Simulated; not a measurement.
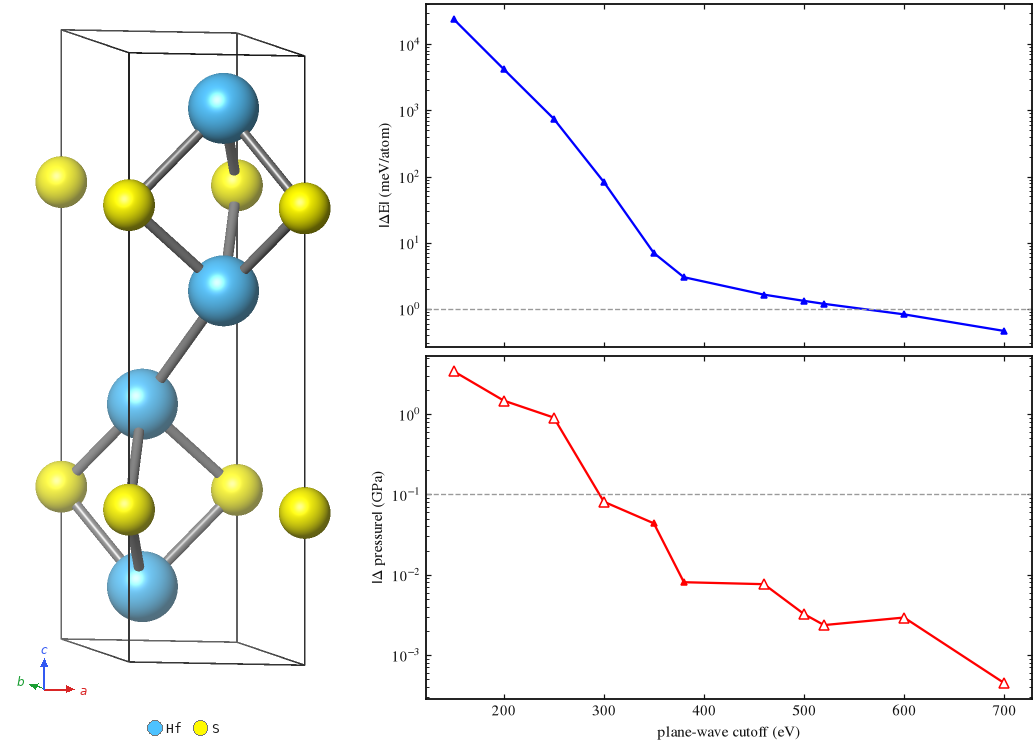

Beside the plot: the structure in its conventional cell.

Convergence test: the plane-wave cutoff (density cutoff scaled with it) is varied and all else is held.
Hf2S (P6_3/mmc, 6 atoms in the cell); DFT r2SCAN, scalar-relativistic, plane waves, PAW; 12×12×4 k-mesh, Gaussian smearing of 0.1 eV.
ΔE is the free energy less its value at the largest setting, 850 eV.
Dashed lines or grey bands mark the tolerance: 1 meV/atom and 0.1 GPa.
On logarithmic panels, open markers lie below the reference value and filled ones above.
The pressure holds the program's Pulay correction for the finite basis; without it, low cutoffs would be much further off.
Values: 150 eV, 200 eV, 250 eV, 300 eV, 350 eV, 380 eV, 460 eV, 500 eV, 520 eV, 600 eV, 700 eV and 850 eV.

Q: What is enough for the free energy to 1 meV/atom?

A: The free energy is within 1 meV/atom of the largest setting's value from 600 eV on. It is off by 24000 meV/atom at 150 eV, 7 meV/atom at 350 eV and 1.2 meV/atom at 520 eV (always above it). The smaller bases give higher energies, which fall towards the limit as the basis grows.

Q: How does the pressure behave (tolerance 0.1 GPa)?

A: The pressure is within 0.1 GPa of the largest setting's value from 300 eV on. It is off by 3.4 GPa at 150 eV, 1.5 GPa at 200 eV and 0.9 GPa at 250 eV.

Timing: 12 timed runs behind this (r2SCAN single point; inputs of 6 atoms) took 6.8 to 66 s of wall time each (median 27 s), on one thread of Intel Xeon Platinum 8488C (Sapphire Rapids). Launch command: `dft run input.yaml --threads 1 --pin off --max-ram 2560MiB --backend cpu --events-out ev --progress --plain --runs-dir out`. The hosts were shared with other jobs. The program was a development build.
